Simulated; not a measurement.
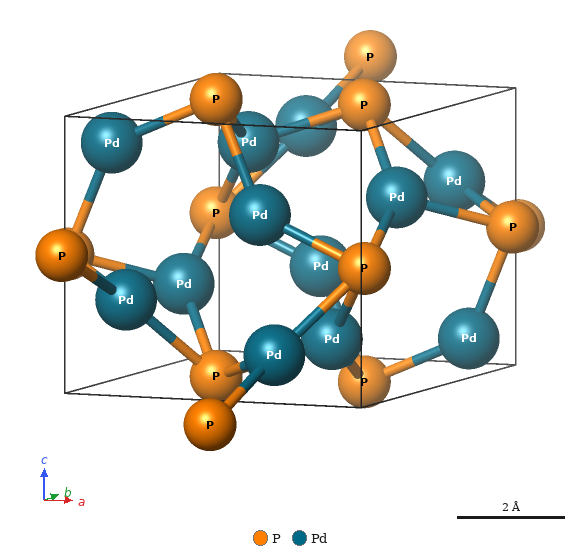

Starting structure of crystalline PPd3 (built on the database_62 type). The picture is a ball-and-stick view of the cell of the calculation, seen slightly off an axis.

Case: structure reported for this formula (Pnma, No. 62).

Level of theory: DFT PBE, scalar-relativistic, plane waves, PAW.

Input file:
```yaml
crystal:
  lattice:
    - [6.0527812636, 0.0, 0.0]
    - [0.0, 7.527554531, 0.0]
    - [0.0, 0.0, 5.2513856538]
  atoms:
    - { symbol: P, position: [0.8802321401, 0.25, 0.4577991174] }
    - { symbol: P, position: [0.6197678599, 0.75, 0.9577991174] }
    - { symbol: P, position: [0.3802321401, 0.25, 0.0422008826] }
    - { symbol: P, position: [0.1197678599, 0.75, 0.5422008826] }
    - { symbol: Pd, position: [0.028003607, 0.25, 0.8675257128] }
    - { symbol: Pd, position: [0.471996393, 0.75, 0.3675257128] }
    - { symbol: Pd, position: [0.528003607, 0.25, 0.6324742872] }
    - { symbol: Pd, position: [0.971996393, 0.75, 0.1324742872] }
    - { symbol: Pd, position: [0.1736103363, 0.0635738488, 0.3371257601] }
    - { symbol: Pd, position: [0.3263896637, 0.9364261512, 0.8371257601] }
    - { symbol: Pd, position: [0.6736103363, 0.4364261512, 0.1628742399] }
    - { symbol: Pd, position: [0.8263896637, 0.5635738488, 0.6628742399] }
    - { symbol: Pd, position: [0.8263896637, 0.9364261512, 0.6628742399] }
    - { symbol: Pd, position: [0.6736103363, 0.0635738488, 0.1628742399] }
    - { symbol: Pd, position: [0.3263896637, 0.5635738488, 0.8371257601] }
    - { symbol: Pd, position: [0.1736103363, 0.4364261512, 0.3371257601] }
basis:
  ecutwfc: 420
kpoints:
  mp_grid: { grid: [6, 6, 8] }
hamiltonian:
  xc: pbe
scf:
  occupations: { method: gaussian, width: 0.1 }
output:
  forces: true
  stress: true
  eigenvalues: true
relax:
  adjacent_minimum: "off"
  f_tol: 0.01
  max_steps: 80
  cell: { stress_tol: 0.05 }
```

Command:
```bash
dft run input.yaml --threads 4 --pin off --max-ram 10240MiB --backend cpu --events-out ev --progress --plain --runs-dir out
```

### Predict the outcome.

After 4 accepted moves (5 points after the start) the energy has fallen by 0.1 meV per atom. Largest force component: 0.025 eV/Å at the start, 0.00069 eV/Å at the end. The pressure goes from −0.03 to 0.00 GPa. At 1 point the geometry stayed and the basis and grid were re-selected for the new cell (energy shift of less than 0.05 meV per atom at most each time). The largest moves relative to the cell, 0.009 Å, are those of 8 atoms (Pd9, Pd10, Pd11, Pd12 and others). Pd13 goes roughly along [−1 0 3]. By element the largest moves are Pd 0.009 Å, P 0.005 Å. The drawn cell changes at constant volume: a 6.053 → 6.027 Å (−0.4 %), b 7.528 → 7.545 Å (+0.2 %), c 5.251 → 5.261 Å (+0.2 %). Some distances before and after: P1–Pd12 2.615 → 2.624 Å. The space group stays Pnma (No. 62). The run took 2.4 min on 4 threads of Intel(R) Xeon(R) 6975P-C (Granite Rapids) (shared host), peak memory 2.3 GiB.

Step by step:

```csv
step,"E − E(0), meV/atom","largest force component, eV/Å","pressure, GPa","volume, Å³/atom",note
0,0.00,0.0248,-0.03,14.954,
1,-0.07,0.0193,0.07,14.939,
2,-0.08,0.0099,-0.02,14.949,
3,-0.10,0.0058,0.08,14.947,
4,-0.10,0.0007,0.00,14.951,
5,-0.10,0.0007,0.00,14.951,"same geometry, new basis"
```
